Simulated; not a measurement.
Input structure:

```yaml
crystal:
  lattice:
    - [7.34867, 0.00000, 0.00000]
    - [-3.67433, 6.36413, 0.00000]
    - [0.00000, 0.00000, 19.94370]
  atoms:
    - { symbol: In, position: [0.33878, 0.98932, 0.00116] }
    - { symbol: In, position: [0.01068, 0.34946, 0.33450] }
    - { symbol: In, position: [0.99836, 0.69701, 0.47175] }
    - { symbol: In, position: [0.00164, 0.30299, 0.97175] }
    - { symbol: In, position: [0.98932, 0.65054, 0.83450] }
    - { symbol: In, position: [0.34946, 0.33878, 0.16783] }
    - { symbol: In, position: [0.65054, 0.66122, 0.66783] }
    - { symbol: In, position: [0.66122, 0.01068, 0.50116] }
    - { symbol: In, position: [0.30135, 0.99836, 0.63841] }
    - { symbol: In, position: [0.30299, 0.30135, 0.80508] }
    - { symbol: In, position: [0.69865, 0.00164, 0.13841] }
    - { symbol: In, position: [0.69701, 0.69865, 0.30508] }
    - { symbol: Se, position: [0.68061, 0.02417, 0.63492] }
    - { symbol: Se, position: [0.62990, 0.66991, 0.45103] }
    - { symbol: Se, position: [0.93437, 0.27048, 0.82905] }
    - { symbol: Se, position: [0.95999, 0.62990, 0.61770] }
    - { symbol: Se, position: [0.34356, 0.31939, 0.30159] }
    - { symbol: Se, position: [0.06563, 0.72952, 0.32905] }
    - { symbol: Se, position: [0.97583, 0.65644, 0.96825] }
    - { symbol: Se, position: [0.66991, 0.04001, 0.28437] }
    - { symbol: Se, position: [0.31939, 0.97583, 0.13492] }
    - { symbol: Se, position: [0.27048, 0.33611, 0.66239] }
    - { symbol: Se, position: [0.66389, 0.93437, 0.99572] }
    - { symbol: Se, position: [0.33611, 0.06563, 0.49572] }
    - { symbol: Se, position: [0.65644, 0.68061, 0.80159] }
    - { symbol: Se, position: [0.33009, 0.95999, 0.78437] }
    - { symbol: Se, position: [0.72952, 0.66389, 0.16239] }
    - { symbol: Se, position: [0.37010, 0.33009, 0.95103] }
    - { symbol: Se, position: [0.04001, 0.37010, 0.11770] }
    - { symbol: Se, position: [0.02417, 0.34356, 0.46825] }
```

Q: Give a crystallographic description of this input.

A: It has the composition In₂Se₃. The lattice is primitive hexagonal and the space group P6_1 (No. 169). In the cell are 12 In, 18 Se, which makes 6 formula units. The neighbours of Se are three In in a trigonal pyramidal arrangement at 2.60 to 2.94 Å. In takes two kinds of site: 6a with four Se in a distorted tetrahedral arrangement at 2.60 to 2.67 Å; 6a with five Se in a distorted trigonal bipyramidal arrangement at 2.65 to 2.94 Å. The bonds build a three-dimensional framework.

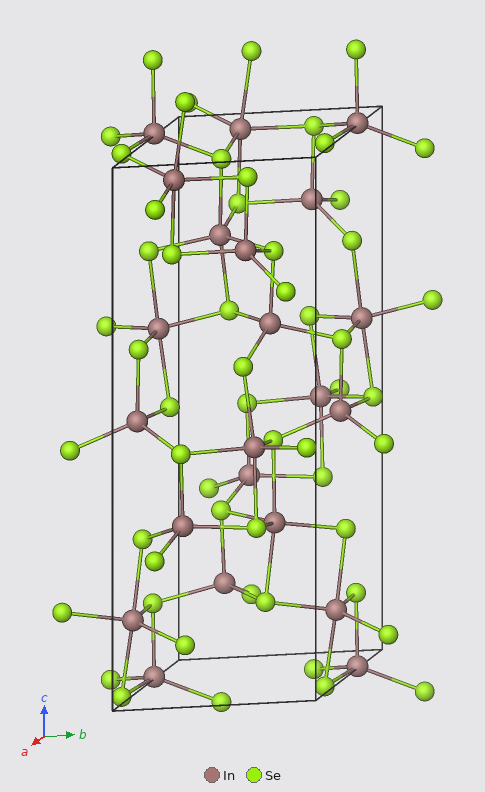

View slightly off an axis, drawn as a ball-and-stick model. The conventional unit cell is outlined; an atom on or near a face, edge or corner is repeated at each equivalent position. Some atoms of the next cells are drawn as well. Colours: indium brown, selenium green.

The initial geometry was a structure listed in the Materials Project. Atoms and cell were optimised with the program, DFT PBE, scalar-relativistic, plane waves, PAW.

Run time: the PBE cell relaxation behind this (30 atoms in its input) took 9.8 min of wall time on 4 threads of Intel Xeon 6975P-C (Granite Rapids), with a peak memory of 5.9 GiB. The command was `dft run input.yaml --threads 4 --pin off --max-ram 10240MiB --backend cpu --events-out ev --progress --plain --runs-dir out`. The host was shared with other jobs. The program was a development build.
